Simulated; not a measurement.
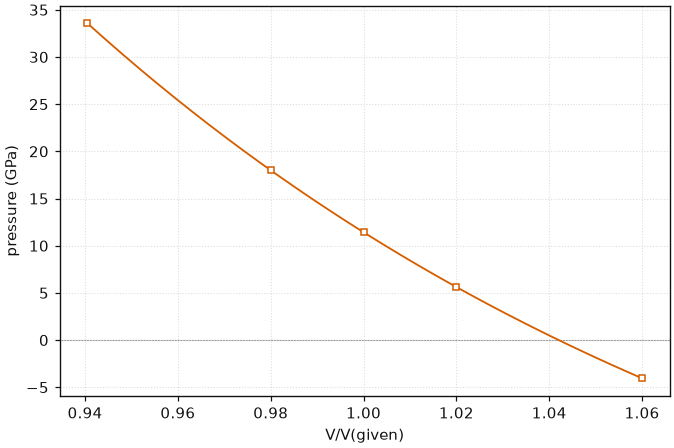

The plot gives the computed pressure against V/V(given) for Pt, space group Fm-3m (No. 225).

Cell as given: a = 2.769 Å, b = 2.769 Å, c = 2.769 Å, α = 60.00°, β = 60.00°, γ = 60.00°; 1 atom.

Calculation: periodic Kohn-Sham DFT of a crystal at fixed atoms, scaled to the stated factor times the given cell; pressure positive in compression. Level: PBE.

- method: frozen-core PAW
- relativity: scalar
- k mesh: 18×18×18
- occupations: Fermi–Dirac
- smearing width: 0.03 eV
- wave cutoff: 420 eV
- PAW set: soft_2

V(given) is 15.01 Å³/atom.

### What does the pressure do across the range?

It falls from 33.6 GPa at V/V(given) 0.941 to −4.1 GPa at 1.060, and changes sign near 1.043.

### What does the calculation give for the volume at zero pressure from a fit of the pressures?

15.6 Å³/atom.

### What does the calculation give for the bulk modulus from that fit?

246 GPa.

Caveats: no spin-orbit coupling on heavy atoms.

Time and hardware: 5 timed runs behind this needed 2 to 5.4 s of wall time each (median 3.1 s), on one thread (processor not recorded). Launch command: `dft run input.yaml --threads 1 --pin off --max-ram 2048MiB --backend cpu --events-out ev --progress --plain --runs-dir out`. The program was a development build.
